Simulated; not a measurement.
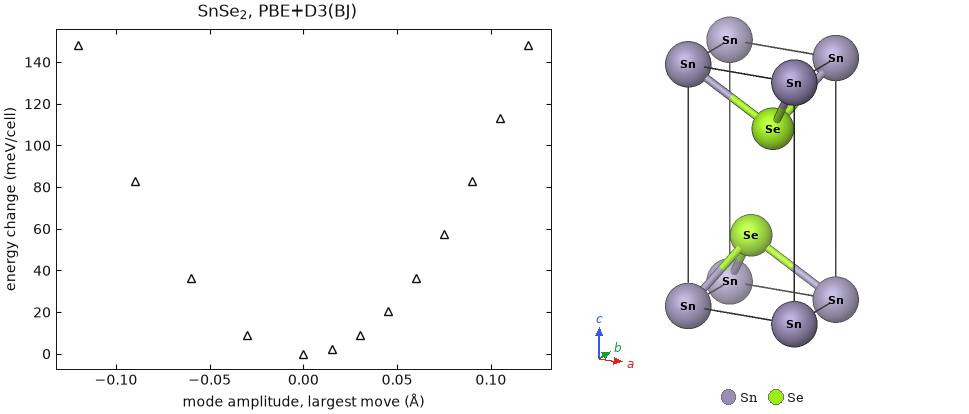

The picture above shows the energy change against mode amplitude for SnSe₂, space group P-3m1 (No. 164). The cell is drawn beside the plot.

Cell as given: a = 3.811 Å, b = 3.811 Å, c = 6.137 Å, α = 90.00°, β = 90.00°, γ = 120.00°; 3 atoms.

How it was computed, with an electronic-structure code: a normal mode of the cell frozen into a crystal at growing amplitude, by plane-wave density functional theory with PAW datasets, free energies less that of the undisturbed cell; scalar-relativistic. Level: PBE with D3(BJ), no spin polarisation.

wave cutoff 420 eV; k mesh 12×12×6; occupations Gaussian; smearing width 0.05 eV; k shift (0, 0, 0) (mesh steps); start as given.

The points at mode amplitude −0.09, −0.03, 0.06 and 0.12 follow from computed ones by symmetry.

Tabulate the plotted points.

```tsv
mode amplitude, largest move (Å)	energy change (meV/cell)
-0.120	148.3
-0.090	82.7
-0.060	36.5
-0.030	9.1
0.000	0.0
0.015	2.3
0.030	9.1
0.045	20.5
0.060	36.5
0.075	57.3
0.090	82.7
0.105	113.0
0.120	148.3
```

Caveats: reference crystal is not relaxed.

Time and hardware: 9 of the runs behind this (PBE+D3(BJ) single point; inputs of 3 atoms) took 9.3 to 65 s of wall time each (median 40 s), on 2 threads of Intel Xeon Platinum 8259CL (Skylake/Cascade Lake). The hosts were shared with other jobs. The program was a development build.
